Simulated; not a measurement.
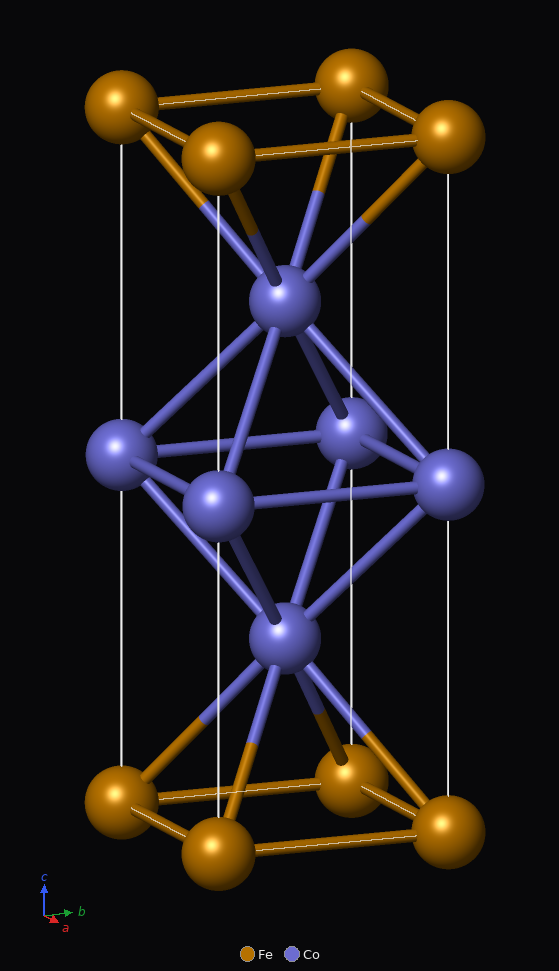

Drawn in the ball-and-stick manner and seen slightly off an axis. The frame is the simulation cell; atoms at its boundary are shown with their periodic copies.

```yaml
crystal:
  lattice:
    - [2.49775, 0.00000, 0.00000]
    - [0.00000, 2.49775, 0.00000]
    - [0.00000, 0.00000, 7.14315]
  atoms:
    - { symbol: Fe, position: [0.00000, 0.00000, 0.00000] }
    - { symbol: Co, position: [0.50000, 0.50000, 0.74254] }
    - { symbol: Co, position: [0.00000, 0.00000, 0.50000] }
    - { symbol: Co, position: [0.50000, 0.50000, 0.25746] }
```

Computational set-up: unnamed code, DFT PBE, scalar-relativistic, plane waves, PAW, a plane-wave cutoff of 420 eV, k-grid 16×16×6, Gaussian smearing of 0.1 eV, collinear spins. The state is ferromagnetic.

> What are the atomic charges by Bader's partition?

Fe +0.15 e; Co -0.07 to 0.00 e. Little charge moves, as in a metallic or covalent solid.

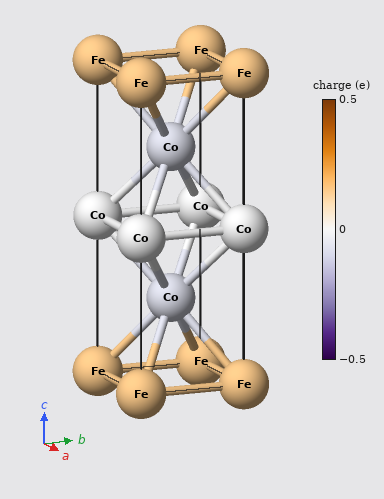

The atoms coloured by those charges.

The model was built from a structure listed in the Materials Project. Earlier steps of the study may have refined or changed the cell and positions. It was run through an electronic-structure code as a DFT input.

Timing: a run of the calculation behind this (4 atoms in its input, 2 SCF iterations) took 2.4 min of wall time on one thread of Arm Neoverse V2. The command was `dft run input.yaml --threads 1 --pin off --max-ram 2560MiB --backend cpu --events-out ev --progress --plain --runs-dir out`. The host was shared with other jobs. The program was a development build.
